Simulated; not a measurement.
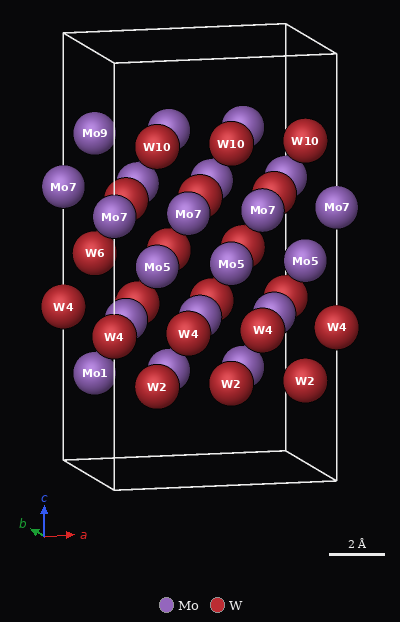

**Figure 1.** The structure as given in the input (spheres-only view of the 3 × 1 repeat of the cell, with the vacuum cut short, seen slightly off an axis; atoms are numbered from 1 in the order of the input).

**Geometry relaxation, with input and output: MoW (part 1 of 2)**

MoW (slab, 10 atoms in the cell), computed with DFT PBE, scalar-relativistic, plane waves, PAW, no spin polarisation.

The structure derives from a Materials Project entry. It belongs to a series of runs on one base structure; here: (1 1 1) slab, atoms relaxed. Figures and captions count atoms from 1; the log counts them from 0 in places.

What the program printed
```
Engine: dft, x86_64-unknown-linux-gnu
Pseudopotentials: kind: paw
Pseudopotential: Mo, paw, valence charge 14, recommended cutoff 420 eV (normal), Mo.paw
Pseudopotential: W, paw, valence charge 14, recommended cutoff 420 eV (normal), W.paw
Functional definition: PBE
  parameter kappa = 0.804
  parameter beta = 0.06672455060314922
  exchange = pbe_x(kappa = kappa, mu = beta*pi^2/3)
  correlation = pbe_c(beta = beta)
Crystal: 10 atoms, lattice volume = 341.277 Å³
Basis set: ecut = 420 eV, 6705 PW (Γ), exchange–correlation on 40×72×324 points (8 copies of the dense FFT grid, shifted against one another)
Bands: 84, of which v1, the nominal top of the filled ones, is band 70 counted from 1 (69 counted from 0)
Symmetry: 1 space group operations
k-points: 46 of 91 (time reversal used)
Non-local potential: Mo, projectors of the file, l = 0: 3, l = 1: 2, l = 2: 2, l = 3: 1
Non-local potential: W, projectors of the file, l = 0: 3, l = 1: 2, l = 2: 2, l = 3: 1
PAW form: soft (Blöchl's): semilocal exchange-correlation on the pseudo side does not see the compensation charge
PAW one-centre angular grid: Mo, 590 points (default); XC on 64 Gauss nodes
PAW one-centre angular grid: W, 590 points (default); XC on 64 Gauss nodes
Initial density: superposition of atomic densities (neutral atoms: chi_scale 0, normalization atom), corrected by the library's trained network
Initial wavefunctions: pseudopotential atomic-orbital guess
Functional: x = pbe(κ = 0.804, μ = 0.2195149727645171), c = pbe(β = 0.06672455060314922)
SCF iter   1: F=—  HF=-76698.749403 eV  |F-HF|=—  |Δ(HF+E_count)|=         —  Δρ=5.43e-3  dr2=7.99e-1  ethr=1.77e-3  p=0.000 e·Å  D=5.19e-13 V/Å  ΔV_dip=-0.00 eV  dr2_dipole=5.69e-8  V_vac-E_F(+/−)=4.90/4.90 eV  ⟨swp⟩=8.5  Hψ=18424  notcnv=0
efield: sawtooth ramp at fractional position 0.9800 (placed from the atoms, in the widest stretch of the axis that holds none; the zero of the levels goes with the place), width 0.0400; the density the first Hamiltonian is built on has a dipole p = 0.000 e·Å; the dipole correction subtracts the counter field D = 5.19e-13 V/Å, which shifts the + side's vacuum level by -0.00 eV against the − side's; the planar-averaged density in the ramp window peaks in size at 4.0e-5 e/Å³
preconditioner: auto → LDOS  [metal: Δε(μ)=0.011 eV  Ē_g=4.180 eV  σ=0.100 eV  W_gap=0.06  n_scr=52 (ndim 8)  ℏωp=15.6 eV  f_vac=0.464  D(μ)=8.73/eV (n_scr^D=42)  β→1.0]
SCF iter   2: F=—  HF=-76698.727003 eV  |F-HF|=—  |Δ(HF+E_count)|=   2.24e-2  Δρ=2.15e-3  dr2=3.89e-2  ethr=5.71e-4  p=0.000 e·Å  D=3.44e-6 V/Å  ΔV_dip=-0.00 eV  dr2_dipole=2.21e-8  V_vac-E_F(+/−)=4.77/4.77 eV  ⟨swp⟩=2.0  Hψ=4667  notcnv=0  defer=79
SCF iter   3: F=—  HF=-76698.723424 eV  |F-HF|=—  |Δ(HF+E_count)|=   3.58e-3  Δρ=5.31e-4  dr2=3.14e-3  ethr=2.78e-5  p=0.000 e·Å  D=3.31e-6 V/Å  ΔV_dip=-0.00 eV  dr2_dipole=1.15e-9  V_vac-E_F(+/−)=4.77/4.77 eV  ⟨swp⟩=2.3  Hψ=5254  notcnv=0  defer=79
SCF iter   4: F=—  HF=-76698.723498 eV  |F-HF|=—  |Δ(HF+E_count)|=   7.43e-5  Δρ=1.40e-4  dr2=1.59e-4  ethr=2.24e-6  p=0.000 e·Å  D=2.21e-6 V/Å  ΔV_dip=-0.00 eV  dr2_dipole=1.31e-9  V_vac-E_F(+/−)=4.77/4.77 eV  ⟨swp⟩=2.8  Hψ=5667  notcnv=0  defer=51
iter 5 did not close the SCF: its close was put off for the readings that it lacked (scf_convergence_deferred on its scf_iter line)
SCF iter   5: F=-76698.723505 eV  HF=-76698.723500 eV  |F-HF|=4.33e-6  |Δ(HF+E_count)|=   2.22e-6  Δρ=3.48e-5  dr2=4.56e-6  ethr=1.14e-7  p=0.000 e·Å  D=1.06e-6 V/Å  ΔV_dip=-0.00 eV  dr2_dipole=1.66e-10  V_vac-E_F(+/−)=4.77/4.77 eV  ⟨swp⟩=2.8  Hψ=5473  notcnv=0  defer=39
iter 6 did not close the SCF: its close was put off until two iterations running show no level that it waits for move by more than its bar (scf_convergence_deferred on its scf_iter line)
SCF iter   6: F=-76698.723505 eV  HF=-76698.723506 eV  |F-HF|=7.06e-7  |Δ(HF+E_count)|=   5.46e-6  Δρ=1.50e-5  dr2=1.92e-6  ethr=3.26e-9  p=0.000 e·Å  D=6.42e-7 V/Å  ΔV_dip=-0.00 eV  dr2_dipole=3.92e-11  V_vac-E_F(+/−)=4.77/4.77 eV  ⟨swp⟩=21.9  Hψ=42229  notcnv=0
iter 7 did not close the SCF: its close was put off until two iterations running show no level that it waits for move by more than its bar (scf_convergence_deferred on its scf_iter line)
SCF iter   7: F=-76698.723506 eV  HF=-76698.723506 eV  |F-HF|=1.61e-8  |Δ(HF+E_count)|=   4.42e-7  Δρ=3.90e-6  dr2=1.55e-7  ethr=1.37e-9  p=0.000 e·Å  D=3.02e-7 V/Å  ΔV_dip=-0.00 eV  dr2_dipole=5.17e-14  V_vac-E_F(+/−)=4.77/4.77 eV  ⟨swp⟩=11.3  Hψ=33234  notcnv=0
SCF iter   8: F=-76698.723506 eV  HF=-76698.723506 eV  |F-HF|=6.40e-10  |Δ(HF+E_count)|=   7.46e-8  Δρ=1.61e-6  dr2=1.93e-8  ethr=1.11e-10  p=0.000 e·Å  D=1.48e-7 V/Å  ΔV_dip=-0.00 eV  dr2_dipole=7.09e-12  V_vac-E_F(+/−)=4.77/4.77 eV  ⟨swp⟩=10.0  Hψ=29541  notcnv=0
SCF 1 converged in 8 iterations: F = -76698.723506 eV  dr2 = 1.93e-8
  greatest PAW one-centre occupation: 1.000 electrons in one spin orbital (limit 2), on the W atom at site 9 (counted from 0), in its partial waves of l = 0
relax step   1: F+E_penalty+E_count = -76698.72350634 eV  Δ(F+E_penalty+E_count) = +0.000e0 eV  max|allowed force component| = 7.644e-1 eV/Å  Δτ_max = 0.0000 Å  (8 SCF iters, dr2 threshold 1.00e-5 eV, accepted)
Initial density: handed on by an earlier stage of this run
Initial wavefunctions: those handed on with the density
iter 1 solved again at ethr=1.79e-3 eV; its pass at ethr=3.10e-3 eV (dr2=2.50e0 eV) is discarded
SCF iter   1: F=—  HF=-76698.871369 eV  |F-HF|=—  |Δ(HF+E_count)|=         —  Δρ=1.48e-2  dr2=2.53e0  ethr=1.79e-3  p=0.000 e·Å  D=1.48e-7 V/Å  ΔV_dip=-0.00 eV  dr2_dipole=1.40e-10  V_vac-E_F(+/−)=4.83/4.83 eV  ⟨swp⟩=1.3  Hψ=14736  notcnv=0  defer=201
efield: sawtooth ramp at fractional position 0.9800 (handed on by an earlier solve), width 0.0400; the density the first Hamiltonian is built on has a dipole p = 0.000 e·Å; the dipole correction subtracts the counter field D = 1.48e-7 V/Å, which shifts the + side's vacuum level by -0.00 eV against the − side's; the planar-averaged density in the ramp window peaks in size at 5.0e-6 e/Å³
preconditioner: auto → LDOS  [metal: Δε(μ)=0.016 eV  Ē_g=4.374 eV  σ=0.100 eV  W_gap=0.09  n_scr=52 (ndim 8)  ℏωp=15.6 eV  f_vac=0.479  D(μ)=6.62/eV (n_scr^D=36)  β→1.0]
SCF iter   2: F=—  HF=-76698.838881 eV  |F-HF|=—  |Δ(HF+E_count)|=   3.25e-2  Δρ=1.04e-2  dr2=1.80e0  ethr=1.79e-3  p=0.000 e·Å  D=5.08e-5 V/Å  ΔV_dip=-0.00 eV  dr2_dipole=8.04e-7  V_vac-E_F(+/−)=4.30/4.31 eV  ⟨swp⟩=3.5  Hψ=7382  notcnv=0  defer=213
SCF iter   3: F=—  HF=-76698.623365 eV  |F-HF|=—  |Δ(HF+E_count)|=   2.16e-1  Δρ=2.05e-3  dr2=4.84e-2  ethr=1.29e-3  p=-0.000 e·Å  D=-1.20e-5 V/Å  ΔV_dip=0.00 eV  dr2_dipole=7.43e-7  V_vac-E_F(+/−)=4.53/4.53 eV  ⟨swp⟩=2.6  Hψ=6254  notcnv=0  defer=257
SCF iter   4: F=—  HF=-76698.617580 eV  |F-HF|=—  |Δ(HF+E_count)|=   5.78e-3  Δρ=5.73e-4  dr2=1.84e-3  ethr=3.45e-5  p=0.000 e·Å  D=8.47e-6 V/Å  ΔV_dip=-0.00 eV  dr2_dipole=7.19e-8  V_vac-E_F(+/−)=4.49/4.49 eV  ⟨swp⟩=2.9  Hψ=6280  notcnv=0  defer=251
SCF iter   5: F=—  HF=-76698.617777 eV  |F-HF|=—  |Δ(HF+E_count)|=   1.97e-4  Δρ=2.12e-4  dr2=2.95e-4  ethr=1.31e-6  p=-0.000 e·Å  D=-2.97e-6 V/Å  ΔV_dip=0.00 eV  dr2_dipole=1.56e-8  V_vac-E_F(+/−)=4.48/4.48 eV  ⟨swp⟩=2.9  Hψ=7006  notcnv=0  defer=251
SCF iter   6: F=-76698.617831 eV  HF=-76698.617835 eV  |F-HF|=4.42e-6  |Δ(HF+E_count)|=   5.86e-5  Δρ=6.93e-5  dr2=2.86e-5  ethr=2.61e-8  p=0.000 e·Å  D=8.51e-8 V/Å  ΔV_dip=-0.00 eV  dr2_dipole=4.60e-11  V_vac-E_F(+/−)=4.48/4.48 eV  ⟨swp⟩=24.3  Hψ=45595  notcnv=0
SCF 2 converged in 6 iterations: F = -76698.617831 eV  dr2 = 2.86e-5
  greatest PAW one-centre occupation: 1.000 electrons in one spin orbital (limit 2), on the W atom at site 5 (counted from 0), in its partial waves of l = 0
relax step   2: F+E_penalty+E_count = -76698.61783080 eV  Δ(F+E_penalty+E_count) = +1.057e-1 eV  max|allowed force component| = 1.401e0 eV/Å  Δτ_max = 0.1922 Å  (6 SCF iters, dr2 threshold 3.65e-5 eV, rejected (line search))
iter 1 solved again at ethr=4.18e-4 eV; its pass at ethr=3.10e-3 eV (dr2=5.85e-1 eV) is discarded
SCF iter   1: F=—  HF=-76698.906872 eV  |F-HF|=—  |Δ(HF+E_count)|=         —  Δρ=7.17e-3  dr2=5.95e-1  ethr=4.18e-4  p=0.000 e·Å  D=8.51e-8 V/Å  ΔV_dip=-0.00 eV  dr2_dipole=8.29e-11  V_vac-E_F(+/−)=4.46/4.46 eV  ⟨swp⟩=1.8  Hψ=12388  notcnv=0  defer=205
efield: sawtooth ramp at fractional position 0.9800 (handed on by an earlier solve), width 0.0400; the density the first Hamiltonian is built on has a dipole p = 0.000 e·Å; the dipole correction subtracts the counter field D = 8.51e-8 V/Å, which shifts the + side's vacuum level by -0.00 eV against the − side's; the planar-averaged density in the ramp window peaks in size at 1.0e-6 e/Å³
preconditioner: auto → LDOS  [metal: Δε(μ)=0.002 eV  Ē_g=4.245 eV  σ=0.100 eV  W_gap=0.01  n_scr=52 (ndim 8)  ℏωp=15.6 eV  f_vac=0.472  D(μ)=7.00/eV (n_scr^D=36)  β→1.0]
SCF iter   2: F=—  HF=-76698.888470 eV  |F-HF|=—  |Δ(HF+E_count)|=   1.84e-2  Δρ=4.62e-3  dr2=3.26e-1  ethr=4.18e-4  p=0.000 e·Å  D=8.03e-6 V/Å  ΔV_dip=-0.00 eV  dr2_dipole=6.09e-10  V_vac-E_F(+/−)=4.65/4.65 eV  ⟨swp⟩=3.0  Hψ=6669  notcnv=0  defer=205
SCF iter   3: F=—  HF=-76698.849736 eV  |F-HF|=—  |Δ(HF+E_count)|=   3.87e-2  Δρ=1.12e-3  dr2=1.80e-2  ethr=2.33e-4  p=-0.000 e·Å  D=-2.91e-6 V/Å  ΔV_dip=0.00 eV  dr2_dipole=6.08e-11  V_vac-E_F(+/−)=4.59/4.59 eV  ⟨swp⟩=2.5  Hψ=6568  notcnv=0  defer=205
SCF iter   4: F=—  HF=-76698.847242 eV  |F-HF|=—  |Δ(HF+E_count)|=   2.49e-3  Δρ=2.49e-4  dr2=3.67e-4  ethr=1.29e-5  p=-0.000 e·Å  D=-1.38e-7 V/Å  ΔV_dip=0.00 eV  dr2_dipole=5.19e-11  V_vac-E_F(+/−)=4.61/4.61 eV  ⟨swp⟩=2.7  Hψ=6315  notcnv=0  defer=235
SCF iter   5: F=—  HF=-76698.847255 eV  |F-HF|=—  |Δ(HF+E_count)|=   1.38e-5  Δρ=8.67e-5  dr2=4.70e-5  ethr=2.62e-7  p=-0.000 e·Å  D=-1.37e-6 V/Å  ΔV_dip=0.00 eV  dr2_dipole=1.81e-10  V_vac-E_F(+/−)=4.62/4.62 eV  ⟨swp⟩=3.0  Hψ=7114  notcnv=0  defer=235
SCF iter   6: F=—  HF=-76698.847537 eV  |F-HF|=—  |Δ(HF+E_count)|=   2.82e-4  Δρ=3.27e-5  dr2=7.95e-6  ethr=3.36e-8  p=-0.000 e·Å  D=-3.80e-7 V/Å  ΔV_dip=0.00 eV  dr2_dipole=4.46e-12  V_vac-E_F(+/−)=4.62/4.62 eV  ⟨swp⟩=2.2  Hψ=5378  notcnv=0  defer=235
SCF iter   7: F=—  HF=-76698.847539 eV  |F-HF|=—  |Δ(HF+E_count)|=   1.38e-6  Δρ=1.03e-5  dr2=8.24e-7  ethr=5.68e-9  p=-0.000 e·Å  D=-5.09e-7 V/Å  ΔV_dip=0.00 eV  dr2_dipole=1.23e-12  V_vac-E_F(+/−)=4.62/4.62 eV  ⟨swp⟩=2.5  Hψ=6215  notcnv=0  defer=235
SCF iter   8: F=-76698.847540 eV  HF=-76698.847540 eV  |F-HF|=3.38e-8  |Δ(HF+E_count)|=   8.07e-7  Δρ=2.73e-6  dr2=4.06e-8  ethr=7.14e-11  p=-0.000 e·Å  D=-2.69e-7 V/Å  ΔV_dip=0.00 eV  dr2_dipole=1.75e-12  V_vac-E_F(+/−)=4.62/4.62 eV  ⟨swp⟩=23.3  Hψ=37152  notcnv=0
SCF 3 converged in 8 iterations: F = -76698.847540 eV  dr2 = 4.06e-8
  greatest PAW one-centre occupation: 1.000 electrons in one spin orbital (limit 2), on the W atom at site 1 (counted from 0), in its partial waves of l = 0
relax step   3: F+E_penalty+E_count = -76698.84753960 eV  Δ(F+E_penalty+E_count) = -1.240e-1 eV  max|allowed force component| = 1.859e-1 eV/Å  Δτ_max = 0.0951 Å  (8 SCF iters, accepted)
SCF iter   1: F=—  HF=-76698.827431 eV  |F-HF|=—  |Δ(HF+E_count)|=         —  Δρ=3.75e-3  dr2=5.36e-2  ethr=1.56e-3  p=-0.000 e·Å  D=-2.69e-7 V/Å  ΔV_dip=0.00 eV  dr2_dipole=5.09e-10  V_vac-E_F(+/−)=4.61/4.61 eV  ⟨swp⟩=3.8  Hψ=7044  notcnv=0  defer=244
efield: sawtooth ramp at fractional position 0.9800 (handed on by an earlier solve), width 0.0400; the density the first Hamiltonian is built on has a dipole p = -0.000 e·Å; the dipole correction subtracts the counter field D = -2.69e-7 V/Å, which shifts the + side's vacuum level by +0.00 eV against the − side's; the planar-averaged density in the ramp window peaks in size at 2.0e-6 e/Å³
preconditioner: auto → LDOS  [metal: Δε(μ)=0.018 eV  Ē_g=4.254 eV  σ=0.100 eV  W_gap=0.10  n_scr=52 (ndim 8)  ℏωp=15.6 eV  f_vac=0.475  D(μ)=7.32/eV (n_scr^D=36)  β→1.0]
SCF iter   2: F=—  HF=-76698.823166 eV  |F-HF|=—  |Δ(HF+E_count)|=   4.27e-3  Δρ=1.12e-3  dr2=6.55e-3  ethr=3.83e-5  p=0.000 e·Å  D=1.16e-6 V/Å  ΔV_dip=-0.00 eV  dr2_dipole=4.12e-9  V_vac-E_F(+/−)=4.63/4.63 eV  ⟨swp⟩=2.3  Hψ=6945  notcnv=0  defer=240
SCF iter   3: F=—  HF=-76698.821877 eV  |F-HF|=—  |Δ(HF+E_count)|=   1.29e-3  Δρ=4.04e-4  dr2=1.09e-3  ethr=4.68e-6  p=0.000 e·Å  D=6.41e-9 V/Å  ΔV_dip=-0.00 eV  dr2_dipole=3.83e-9  V_vac-E_F(+/−)=4.63/4.63 eV  ⟨swp⟩=2.2  Hψ=6264  notcnv=0  defer=240
SCF iter   4: F=—  HF=-76698.821942 eV  |F-HF|=—  |Δ(HF+E_count)|=   6.46e-5  Δρ=9.32e-5  dr2=4.66e-5  ethr=7.77e-7  p=-0.000 e·Å  D=-3.40e-7 V/Å  ΔV_dip=0.00 eV  dr2_dipole=8.11e-10  V_vac-E_F(+/−)=4.64/4.64 eV  ⟨swp⟩=2.9  Hψ=6576  notcnv=0  defer=240
SCF iter   5: F=—  HF=-76698.821936 eV  |F-HF|=—  |Δ(HF+E_count)|=   5.68e-6  Δρ=2.89e-5  dr2=4.22e-6  ethr=3.33e-8  p=-0.000 e·Å  D=-1.19e-7 V/Å  ΔV_dip=0.00 eV  dr2_dipole=4.71e-11  V_vac-E_F(+/−)=4.64/4.64 eV  ⟨swp⟩=2.8  Hψ=6771  notcnv=0  defer=240
SCF iter   6: F=-76698.821939 eV  HF=-76698.821939 eV  |F-HF|=3.82e-8  |Δ(HF+E_count)|=   2.74e-6  Δρ=1.19e-5  dr2=1.06e-6  ethr=1.54e-9  p=-0.000 e·Å  D=-9.42e-8 V/Å  ΔV_dip=0.00 eV  dr2_dipole=8.55e-12  V_vac-E_F(+/−)=4.64/4.64 eV  ⟨swp⟩=23.8  Hψ=39689  notcnv=0
SCF 4 converged in 6 iterations: F = -76698.821939 eV  dr2 = 1.06e-6
relax step   4: F+E_penalty+E_count = -76698.82193885 eV  Δ(F+E_penalty+E_count) = +2.560e-2 eV  max|allowed force component| = 4.614e-1 eV/Å  Δτ_max = 0.0446 Å  (6 SCF iters, dr2 threshold 2.16e-6 eV, rejected (line search))
SCF iter   1: F=—  HF=-76698.857807 eV  |F-HF|=—  |Δ(HF+E_count)|=         —  Δρ=2.73e-3  dr2=1.92e-2  ethr=2.29e-4  p=-0.000 e·Å  D=-9.42e-8 V/Å  ΔV_dip=0.00 eV  dr2_dipole=1.04e-10  V_vac-E_F(+/−)=4.64/4.64 eV  ⟨swp⟩=3.2  Hψ=6991  notcnv=0  defer=236
efield: sawtooth ramp at fractional position 0.9800 (handed on by an earlier solve), width 0.0400; the density the first Hamiltonian is built on has a dipole p = -0.000 e·Å; the dipole correction subtracts the counter field D = -9.42e-8 V/Å, which shifts the + side's vacuum level by +0.00 eV against the − side's; the planar-averaged density in the ramp window peaks in size at 1.7e-6 e/Å³
preconditioner: auto → LDOS  [metal: Δε(μ)=0.023 eV  Ē_g=4.249 eV  σ=0.100 eV  W_gap=0.13  n_scr=52 (ndim 8)  ℏωp=15.6 eV  f_vac=0.473  D(μ)=7.10/eV (n_scr^D=36)  β→1.0]
SCF iter   2: F=—  HF=-76698.856108 eV  |F-HF|=—  |Δ(HF+E_count)|=   1.70e-3  Δρ=9.40e-4  dr2=5.31e-3  ethr=1.37e-5  p=-0.000 e·Å  D=-2.13e-7 V/Å  ΔV_dip=0.00 eV  dr2_dipole=1.70e-11  V_vac-E_F(+/−)=4.65/4.65 eV  ⟨swp⟩=2.9  Hψ=8396  notcnv=0  defer=236
SCF iter   3: F=—  HF=-76698.855052 eV  |F-HF|=—  |Δ(HF+E_count)|=   1.06e-3  Δρ=3.67e-4  dr2=1.20e-3  ethr=3.80e-6  p=-0.000 e·Å  D=-7.91e-7 V/Å  ΔV_dip=0.00 eV  dr2_dipole=8.29e-10  V_vac-E_F(+/−)=4.64/4.64 eV  ⟨swp⟩=2.3  Hψ=6411  notcnv=0  defer=236
SCF iter   4: F=—  HF=-76698.854800 eV  |F-HF|=—  |Δ(HF+E_count)|=   2.53e-4  Δρ=9.37e-5  dr2=3.65e-5  ethr=8.54e-7  p=-0.000 e·Å  D=-9.16e-8 V/Å  ΔV_dip=0.00 eV  dr2_dipole=7.57e-10  V_vac-E_F(+/−)=4.64/4.64 eV  ⟨swp⟩=2.9  Hψ=6863  notcnv=0  defer=236
SCF iter   5: F=—  HF=-76698.855076 eV  |F-HF|=—  |Δ(HF+E_count)|=   2.76e-4  Δρ=2.52e-5  dr2=3.01e-6  ethr=2.61e-8  p=-0.000 e·Å  D=-1.54e-7 V/Å  ΔV_dip=0.00 eV  dr2_dipole=7.64e-11  V_vac-E_F(+/−)=4.64/4.64 eV  ⟨swp⟩=2.6  Hψ=6653  notcnv=0  defer=236
SCF iter   6: F=—  HF=-76698.855078 eV  |F-HF|=—  |Δ(HF+E_count)|=   2.34e-6  Δρ=1.02e-5  dr2=8.22e-7  ethr=2.15e-9  p=-0.000 e·Å  D=-1.69e-7 V/Å  ΔV_dip=0.00 eV  dr2_dipole=1.76e-12  V_vac-E_F(+/−)=4.64/4.64 eV  ⟨swp⟩=2.9  Hψ=7104  notcnv=0  defer=236
SCF iter   7: F=-76698.855078 eV  HF=-76698.855078 eV  |F-HF|=3.25e-8  |Δ(HF+E_count)|=   3.79e-7  Δρ=3.06e-6  dr2=4.90e-8  ethr=7.14e-11  p=-0.000 e·Å  D=-4.17e-8 V/Å  ΔV_dip=0.00 eV  dr2_dipole=3.66e-12  V_vac-E_F(+/−)=4.64/4.64 eV  ⟨swp⟩=19.6  Hψ=39092  notcnv=0
SCF 5 converged in 7 iterations: F = -76698.855078 eV  dr2 = 4.90e-8
relax step   5: F+E_penalty+E_count = -76698.85507831 eV  Δ(F+E_penalty+E_count) = -7.539e-3 eV  max|allowed force component| = 7.366e-3 eV/Å  Δτ_max = 0.0163 Å  (7 SCF iters, accepted)
```

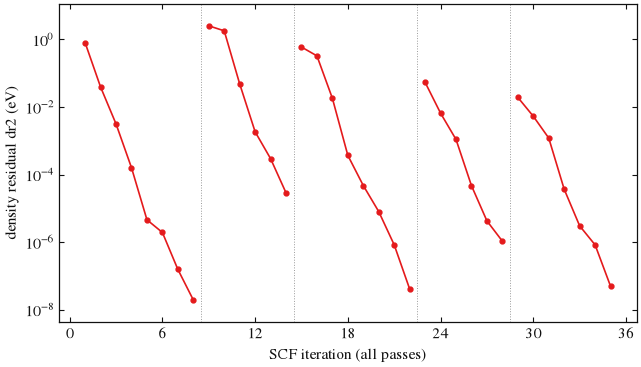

**Figure 2.** Convergence of the self-consistent field: density residual dr2 against the SCF iteration. The dotted lines part the SCF passes of the relaxation: geometry steps, rejected trials and re-solves on a re-selected basis. The 5 passes take 6 to 8 iterations each, 35 in all.

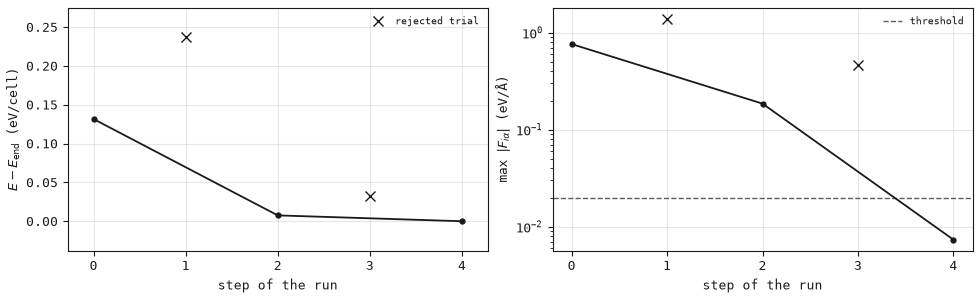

**Figure 3.** Progress of the relaxation, step by step (the first geometry is step 0 here and step 1 in the log).

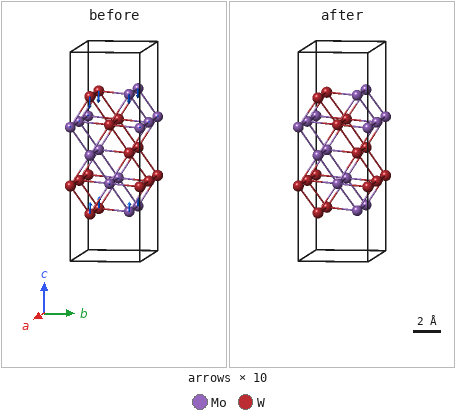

**Figure 4.** Before (left) and after (right) the relaxation, at one scale (ball-and-stick view of the 2 × 1 repeat of the cell, with the vacuum cut short, seen slightly off an axis). The blue arrows give the displacements, magnified 10 times. Over 4 geometry steps the energy falls by 0.132 eV per cell of the calculation. Largest force component: 0.76 eV/Å at the start, 0.0074 eV/Å at the end. The line search rejected the trial steps at points 1, 3 (counted from 0) and went back. The largest moves, 0.094 Å, are those of W2 and W10. By element the largest moves are W 0.094 Å, Mo 0.079 Å. The cell doesn't change. Among the contacts that change: Mo7–W10 2.747 → 2.658 Å, W2–W4 2.748 → 2.671 Å, Mo1–Mo3 2.748 → 2.675 Å, Mo1–W4 2.747 → 2.678 Å. Among the angles that change: Mo3–W2–W4 70.5° → 73.1°, Mo3–Mo1–W4 70.5° → 72.7°. (Atoms are counted from 1 in the order of the input.)

The PBE relaxation behind this (10 atoms in its input) took 8.7 min of wall time on one thread (processor not recorded). Command: `dft run input.yaml --threads 1 --pin off --max-ram 3072MiB --backend cpu --events-out ev --progress --plain --runs-dir out`. The program was a development build.
